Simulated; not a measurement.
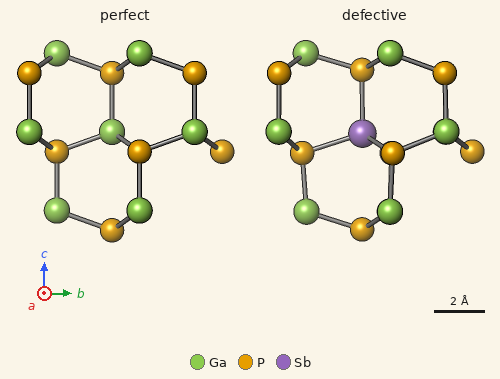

Left: perfect GaP. Right: the same region with one point defect, after relaxing the atoms in a supercell of 36 sites. The picture is a ball-and-stick view of the atoms within 4.6 Å of one point, in a slice 4.2 Å thick across the line of sight, seen along the a axis.

Method: DFT PBE, scalar-relativistic, plane waves, PAW. (plane-wave cutoff 420 eV; k-point mesh 2 × 2 × 2; occupations gaussian; smearing width 0.01 eV; mesh shifted by (0.5, 0.5, 0.5); collinear spin) The cell is small and the k-mesh coarse, so the numbers are rough. A uniform background neutralises the charged cell. The axes drawn are those of the host's conventional cell.

Q: Which defect is it?

A: A gallium atom is replaced by antimony.

The charge state of the cell is +1.

Q: How does the lattice respond?

A: In the host the Ga atom has 4 P at 2.38 to 2.39 Å; the Sb atom ends with 4 P at 2.58 to 2.59 Å. Of the host's atoms, a phosphorus atom moves furthest from its site, by 0.26 Å. The Sb atom itself moves about 0.08 Å from where it was put, the exact value depending on how a shift of the host is counted.

Wall-clock times with 36 atoms in the input, where recorded: PBE single point, 12 s on 4 threads of Arm Neoverse V1; PBE relaxation, 6.4 min on 4 threads of Arm Neoverse V2. Each time covers all that its run computed. The machines were shared, so the times are rough. The program was a development build.
